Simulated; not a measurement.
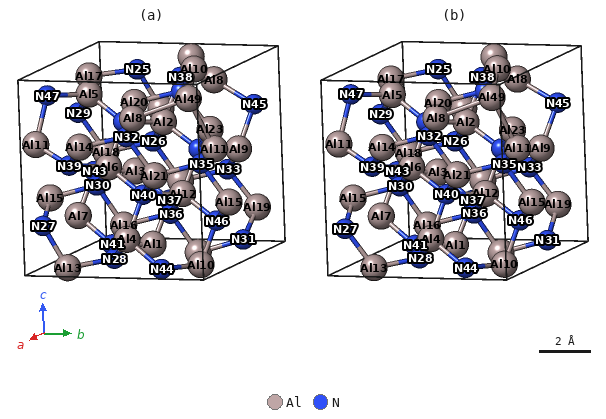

The structure of a defect cell of composition Al₂₅N₂₄ (cell charge +2) before (left) and after (right) a relaxation, at one scale.

A ball-and-stick model of the cell of the calculation, seen slightly off an axis.

Case: Al interstitial, charge +2, atoms relaxed at the host's cell.

Computed with DFT PBE, scalar-relativistic, plane waves, PAW. Set-up: plane-wave cutoff 420 eV; k-point mesh 2 × 2 × 2; occupations gaussian; smearing width 0.01 eV; mesh shifted by (0.5, 0.5, 0.5); collinear spin; atoms relaxed in a fixed cell; force threshold 0.025 eV/Å; at most 45 steps.

Question: Describe what moved and what it gained.

Answer: The energy falls by 0.856 eV per cell of the calculation in 5 accepted moves (6 points after the start). The largest force component goes from 2.1 to 0.0063 eV/Å. The line search rejected the trial step at point 3 of the run, counted from 0. The largest moves, 0.15 Å, are those of Al atoms. By element the largest moves are Al 0.15 Å, N 0.13 Å. The cell doesn't change. Among the contacts that change: Al–N 2.326 → 2.186 Å, Al–N 1.890 → 1.844 Å, Al–N 1.859 → 1.902 Å, Al–N 1.852 → 1.885 Å. Among the angles between lasting bonds that change: Al–N–Al 101.9° → 114.8°, N–Al–Al 84.8° → 76.6°, N–Al–N 123.2° → 115.4°. Cost: 50 s on 4 threads of Intel(R) Xeon(R) 6975P-C (Granite Rapids) (shared host), peak memory 1.7 GiB.

Limits of the set-up: the periodic images lie only 8.0 Å apart, so the values are limited by the cell's size; the cell is charged, on a uniform background, and energies carry no finite-size correction.
